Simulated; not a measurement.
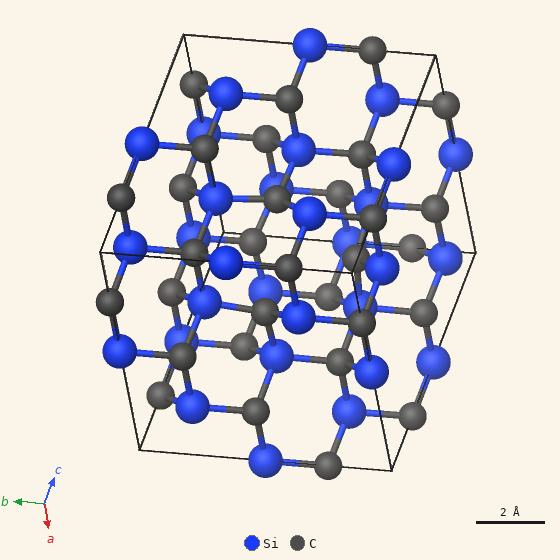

The image is a ball-and-stick drawing of a crystal, viewed from a general direction. Lines trace the edges of the supercell. The host is SiC, in a cell of 32 sites, and the cell carries a charge of -2.

### What kind of defect was put in?

A silicon vacancy. Around the empty site lie four C at about 2.1 Å.

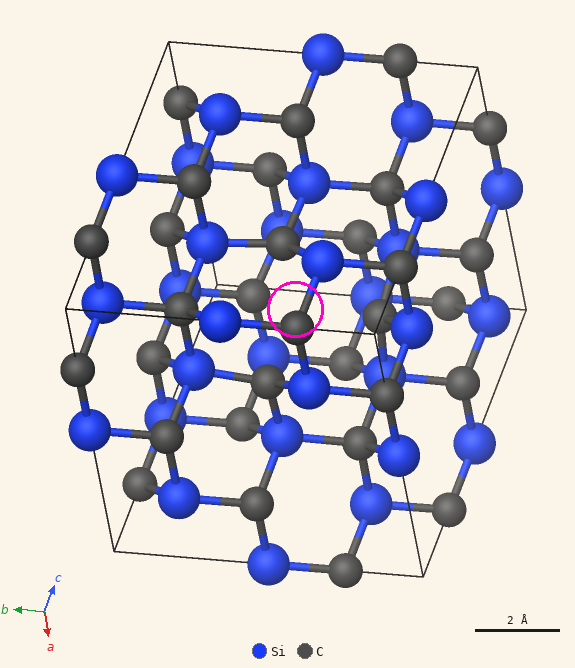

The same cell with a ring at the defect's site.

The atoms were relaxed in the host's cell with DFT PBE, scalar-relativistic, plane waves, PAW.

A run of the PBE relaxation behind this (31 atoms in its input) took 6.3 s of wall time on 4 threads of Arm Neoverse V1, with a peak memory of 0.64 GiB. The machine was shared, and the program was a development build.
